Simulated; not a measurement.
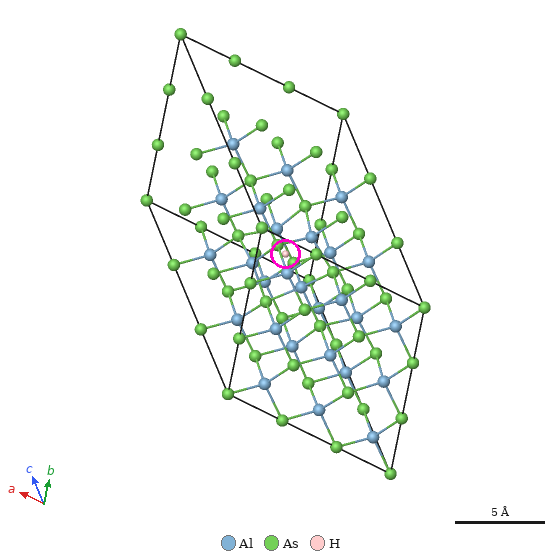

A ball-and-stick rendering, viewed from a general direction. One supercell is outlined, and atoms on its boundary appear in each equivalent place. The host is AlAs, in a cell of 54 sites, and the cell carries a charge of +1. A ring marks the defect's site.

**Spot the defect.**

An interstitial hydrogen atom. It has no bonds drawn to it.

The atoms were relaxed in the host's cell with the program, DFT PBE, scalar-relativistic, plane waves, PAW.

Cost: a run of the PBE relaxation behind this (55 atoms in its input) took 58 s (wall time) on 4 threads of Arm Neoverse N1, with a peak memory of 1.6 GiB. The machine was shared, so the time is rough. The program was a development build.
